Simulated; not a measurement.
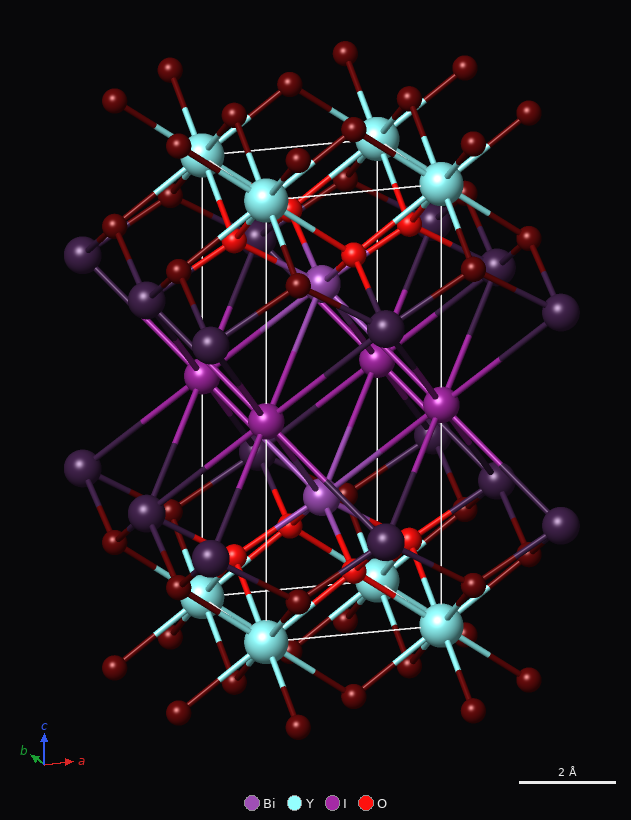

This ball-and-stick model is shown slightly off an axis. The edges of the simulation cell are marked. Neighbours across the faces are drawn wherever a bond reaches them, in fainter colours.

```xyz
8
Lattice="3.9124 0.0000 0.0000 0.0000 3.9124 0.0000 0.0000 0.0000 9.5879" Properties=species:S:1:pos:R:3 pbc="T T T"
Bi    1.9562    1.9562    7.1085
Bi    1.9562    1.9562    2.4794
Y     0.0000    0.0000    0.0000
I     0.0000    0.0000    4.7940
O     1.9562    0.0000    8.2264
O     0.0000    1.9562    8.2264
O     1.9562    0.0000    1.3615
O     0.0000    1.9562    1.3615
```

Theory: DFT, PAW plane waves, PBE. Numerical settings: plane waves up to 420 eV, k-point mesh 7×7×3, Fermi-Dirac smearing of 0.016 eV, no spin polarisation.

Q: How charged are the atoms, by the Bader scheme?

A: Y +2.23 e; Bi +1.72 e; I -0.61 e; O -1.27 e. The transfer is large, as in an ionic solid.

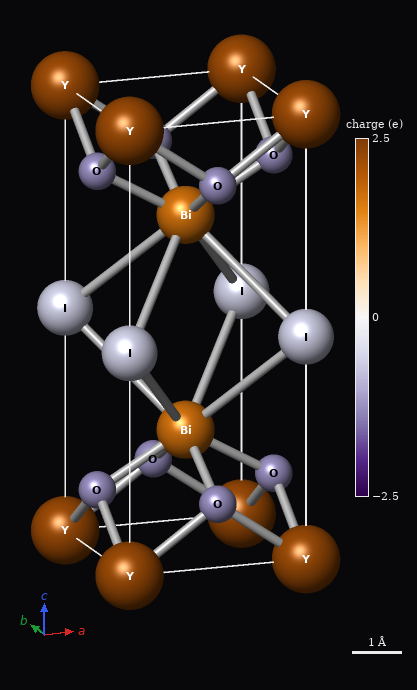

The atoms coloured by those charges.

Note that this is a structure as deposited in the Crystallography Open Database, scaled to 101.1 % of the listed volume, and that it hasn't been relaxed. A calculation with the program used it as input.

Time and hardware: the run behind this (8 atoms in its input) took 69 s of wall time on one thread (processor not recorded). The program was a development build.
